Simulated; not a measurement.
# A series of single points on WTe₂

System: WTe₂ (P-6m2, 3 atoms in the cell).
Method: DFT PBEsol+D3(BJ), scalar-relativistic, plane waves, PAW, no spin polarisation.

The 5 runs differ only in the geometry, by a strain of the cell at fixed fractional positions. Against run 3, the strain is εzz = η. The structure derives from a Materials Project entry.

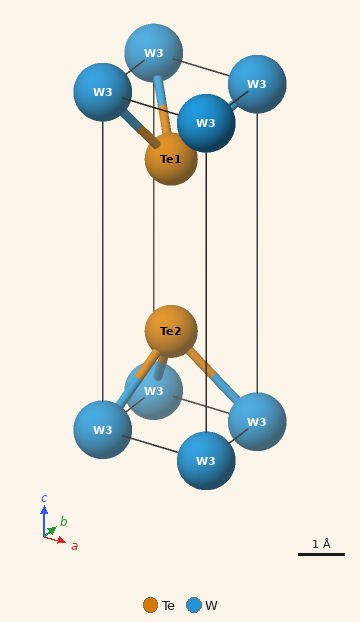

Figure 1. The structure of run 3 (ball-and-stick view of the cell of the calculation, seen slightly off an axis; atoms are numbered from 1 in the order of the input).

### Input of run 3
```yaml
crystal:
  lattice:
    - [3.4357871677, 0.0, 0.0]
    - [-1.7178935838, 2.9754789692, 0.0]
    - [0.0, 0.0, 7.6356835566]
  atoms:
    - { symbol: Te, position: [0.3333333333, 0.6666666667, 0.7551210891] }
    - { symbol: Te, position: [0.3333333333, 0.6666666667, 0.2448789109] }
    - { symbol: W, position: [0.0, 0.0, 0.0] }
basis:
  ecutwfc: 420
kpoints:
  mp_grid: { grid: [9, 9, 4] }
hamiltonian:
  xc: pbesol
  pseudopotentials: { kind: paw }
  dispersion: d3bj
scf:
  occupations: { method: gaussian, width: 0.05 }
output:
  forces: true
  stress: true
  eigenvalues: true
```

Command:
```bash
dft run input.yaml --threads 1 --pin off --max-ram 2048MiB --backend cpu --events-out ev --progress --plain --runs-dir out
```

Lattice vectors (Å) and fractional positions of run 3:
```
   3.435787    0.000000    0.000000
  -1.717894    2.975479    0.000000
   0.000000    0.000000    7.635684
Te  0.333333  0.666667  0.755121
Te  0.333333  0.666667  0.244879
W   0.000000  0.000000  0.000000
```

Run 2 differs from it as follows:
```diff
-    - [0.0, 0.0, 7.6356835566]
+    - [0.0, 0.0, 7.2879626012]
```

### Results, with one run withheld

```csv
run,strain parameter η (%),"free energy per atom, from the lowest run given (meV)",pressure (GPa),gap on the mesh (eV)
1,−9.1176,98.45,12.15,0.73
2,−4.5539,?,?,?
3,0.0000,0.00,−2.99,0.85
4,2.2867,28.59,−5.55,0.79
5,4.5637,73.00,−7.72,0.73
```

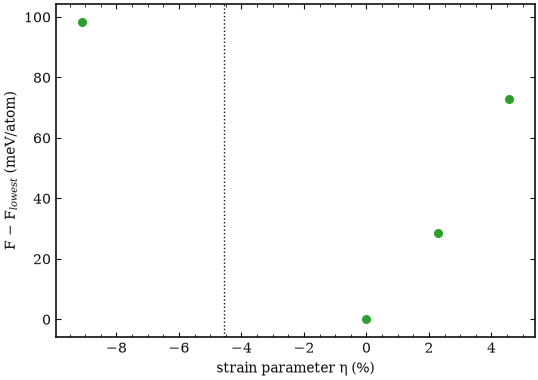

Figure 2. Free energy per atom of the runs given; the dotted line marks run 2.

Fit the runs given and predict run 2.

A quadratic polynomial in the coordinate, fitted to the 4 runs given, misses them by at most 1.41 meV per atom. With x = η + 0.5668, it reads F = −2.49 + 4.8438 x + 1.9462 x² (meV per atom). At run 2 it gives 9.14 meV per atom, and the run itself gives 0.78. The fit has its minimum at η = −1.8112 %. The gap on the mesh lies between 0.73 eV (run 5) and 0.98 eV (run 2); run 2 has 0.98 eV. These are gaps of this functional on this mesh, which can miss the band edges; they aren't the measured gap.

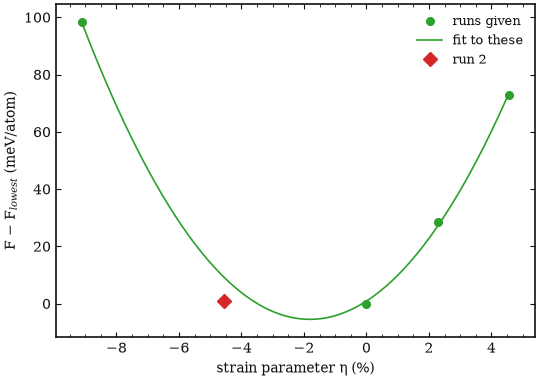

Figure 3. The fit and the withheld run.

### Output, shortened to warnings, some set-up lines, iterations and results (run 2)
```
Basis set: ecut = 420 eV, 1441 PW (Γ), exchange–correlation on 48×48×100 points (8 copies of the dense FFT grid, shifted against one another)
Symmetry: 12 space group operations
k-points: 36 of 324 (time reversal used)
Initial density: superposition of atomic densities (neutral atoms: chi_scale 0, normalization atom), corrected by the library's trained network
[...]
SCF iter   1: F=—  HF=-24061.236780 eV  |F-HF|=—  |Δ(HF+E_count)|=         —  Δρ=4.77e-3  dr2=2.31e-2  ethr=1.77e-3  ⟨swp⟩=6.2  Hψ=4943  notcnv=0
SCF iter   2: F=—  HF=-24061.236036 eV  |F-HF|=—  |Δ(HF+E_count)|=   7.45e-4  Δρ=2.75e-3  dr2=4.17e-3  ethr=5.03e-5  ⟨swp⟩=1.7  Hψ=1355  notcnv=0  defer=26
SCF iter   3: F=—  HF=-24061.236509 eV  |F-HF|=—  |Δ(HF+E_count)|=   4.74e-4  Δρ=9.90e-4  dr2=1.60e-3  ethr=9.07e-6  ⟨swp⟩=2.0  Hψ=1221  notcnv=0
SCF iter   4: F=—  HF=-24061.236488 eV  |F-HF|=—  |Δ(HF+E_count)|=   2.09e-5  Δρ=2.23e-4  dr2=6.64e-5  ethr=3.48e-6  ⟨swp⟩=2.0  Hψ=1185  notcnv=0
SCF iter   5: F=—  HF=-24061.236504 eV  |F-HF|=—  |Δ(HF+E_count)|=   1.58e-5  Δρ=8.27e-5  dr2=9.02e-6  ethr=1.44e-7  ⟨swp⟩=2.0  Hψ=1282  notcnv=0
SCF iter   6: F=—  HF=-24061.236512 eV  |F-HF|=—  |Δ(HF+E_count)|=   7.86e-6  Δρ=1.92e-5  dr2=3.15e-7  ethr=1.96e-8  ⟨swp⟩=2.0  Hψ=1273  notcnv=0
SCF iter   7: F=-24061.236513 eV  HF=-24061.236513 eV  |F-HF|=3.60e-8  |Δ(HF+E_count)|=   8.06e-7  Δρ=4.24e-6  dr2=1.73e-8  ethr=2.17e-10  ⟨swp⟩=6.6  Hψ=3917  notcnv=0
SCF 1 converged in 7 iterations: F = -24061.236513 eV  dr2 = 1.73e-8
SCF converged after 7 iterations
Free energy (F): -24061.236513 eV
Harris-Foulkes:  -24061.236513 eV  (|F-HF|=3.60e-8)
Internal energy: -24061.236513 eV  (E = F + TS)
E sigma→0 (E₀):  -24061.236513 eV
Fermi energy:    13.348432 eV
--- Per-component energies (eV) ---
  E_band       = -602.511192
  E_kinetic    = 819.733672
  E_local      = -3897.844144  (includes V_loc(G=0)·N_el)
  E_nonlocal   = -610.398402
  E_hartree    = 2213.373809
  E_xc         = -514.886813
  E_vxc        = -450.876700  (∫ρ·V_xc dr)
  E_paw        = -17607.084228  (= ΣΔE_a)
  E_vpaw       = -889.870389  (= ΣTr[D̂ρ^β])
  E_aug_tail   = -0.000472  (compensation charges beyond the density's cutoff)
  E_ewald      = -4463.514621
  E_disp       = -1.586738  (pairwise vdW)
  E_core_change = 0.971423  (= ΣΔE_core)
  E_smearing   = -0.000000  (= −TS)
  E_closure    = -0.000000  (closes the sum)
  Σ components = -24061.236513   (vs F -24061.236513, Δ=0.00e0)
--- Forces (eV/Å), atoms counted from 1 ---
  atom   1  Te     0.00000000     0.00000000    -0.61259764
  atom   2  Te    -0.00000000     0.00000000     0.61259764
  atom   3  W     -0.00000000     0.00000000     0.00000000
  max |Σ_I F_I| component: 2.31e-17 eV/Å
--- Stress (GPa, compression-positive) ---
        2.158600      -0.000000      -0.000000
        0.000000       2.158600       0.000000
       -0.000000       0.000000       6.054508
  P = ⅓ Tr σ = 3.4572 GPa (34.572 kbar)
```

Notes: Spin–orbit coupling is left out, which matters for W.

Cost: 5 timed runs behind this (PBEsol+D3(BJ) single point; inputs of 3 atoms) took 11 to 13 s of wall time each (median 12 s), on one thread of Arm Neoverse N1. The hosts were shared with other jobs. The program was a development build.
